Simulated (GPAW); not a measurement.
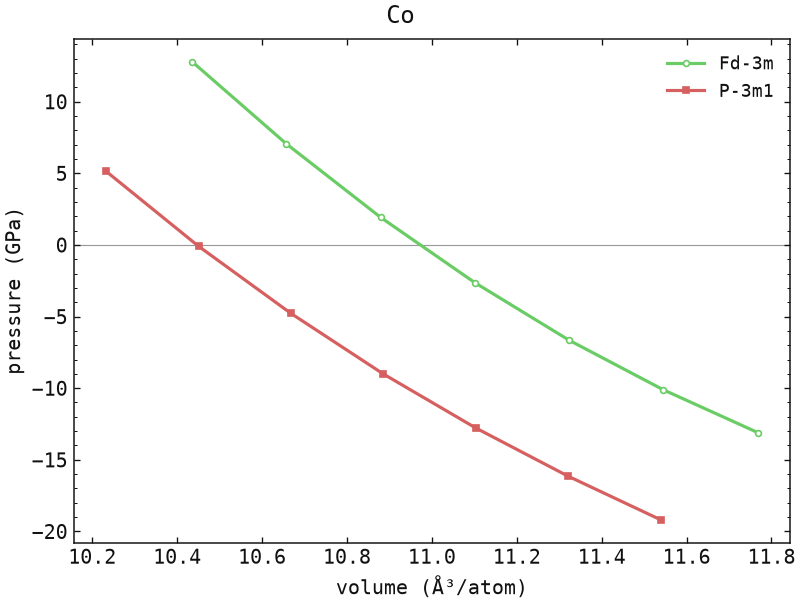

The figure shows the pressure against volume, with one curve for each structure, for Co.

Computed with GPAW 26.7.0: PAW DFT in plane waves, on a grid or in atomic orbitals, collinear spins; energies at scaled volumes of the given cell, shape and fractions fixed, counted from the fit's minimum, third-order Birch-Murnaghan fit. Level: PBEsol, collinear spin.

occupations Fermi–Dirac; smearing width 0.05 eV; potentials PAW data sets made by gpaw setup for the functional; wave cutoff 600 eV.

Settings that differ: Fd-3m: k mesh 7×7×7; P-3m1: k mesh 12×12×7.

Order the curves by fitted equilibrium volume, smallest first.

P-3m1 10.517, Fd-3m 11.037 Å³/atom.

Order the curves by fitted bulk modulus, smallest first.

Fd-3m 221.2, P-3m1 233.0 GPa.

The computed values:

Fd-3m:
```
volume (Å³/atom)  pressure (GPa)
           10.44           12.79
           10.66            7.05
           10.88            1.92
           11.10           -2.64
           11.32           -6.66
           11.55          -10.12
           11.77          -13.10
```

P-3m1:
```
volume (Å³/atom)  pressure (GPa)
           10.23            5.14
           10.45           -0.09
           10.67           -4.78
           10.89           -9.01
           11.10          -12.78
           11.32          -16.15
           11.54          -19.19
```

Timing: of two timed runs behind this (PBEsol equation of state; inputs of 2 to 6 atoms), the shorter needed 8.7 min of wall time and the longer 55 min, on one thread of Arm Neoverse V1 or Intel Xeon at 2.5 GHz (Skylake/Cascade Lake). The hosts were shared, so the times are rough.
